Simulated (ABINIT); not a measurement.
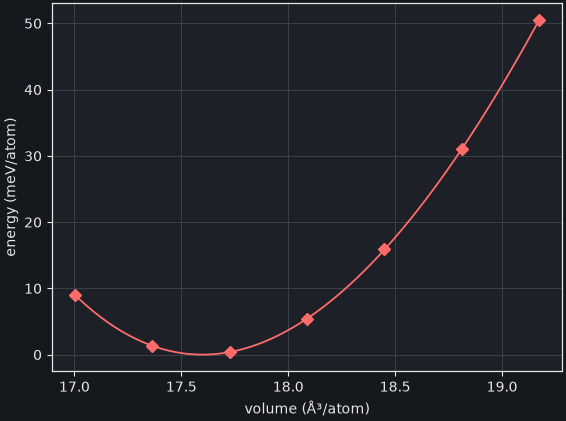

The picture above shows the energy against volume.

Method: plane-wave DFT, no spin polarisation; energies at scaled volumes of the given cell, shape and fractions fixed, counted from the fit's minimum, third-order Birch-Murnaghan fit (ABINIT 10.8.3). Level: RPBE with D3.

Question: For which of these solids was it computed?
A. ZrS, Fm-3m (No. 225)
B. WC, P-6m2 (No. 187)
C. NbB₂, P6/mmm (No. 191)

Answer: A, ZrS: energy from 0.42 meV/atom to 50.52 meV/atom, V0 17.6 Å³/atom, B0 134 GPa. The others give: WC, energy from 0.73 meV/atom to 64.81 meV/atom, V0 10.45 Å³/atom, B0 400 GPa; NbB₂, energy from 0.00 meV/atom to 33.27 meV/atom, V0 9.088 Å³/atom, B0 294 GPa.

For NbB₂, limits of the calculation: pressures at fixed basis lie under the slope of the energies; the atomic fractions, and in a volume scan the shape, are frozen while scaling, which makes layered, chain and framework solids too stiff.

For WC, limits of the calculation: pressures at fixed basis lie under the slope of the energies; the atomic fractions, and in a volume scan the shape, are frozen while scaling, which makes layered, chain and framework solids too stiff.

For ZrS, limits of the calculation: pressures at fixed basis lie under the slope of the energies.

Run times: 3 timed runs behind this (RPBE+D3 equation of state; inputs of 2 to 3 atoms) needed 85 s to 4.7 min of wall time each, on one thread of various AMD EPYC, Arm Neoverse and Intel Xeon processors. The hosts were shared with other jobs, which can slow a run.
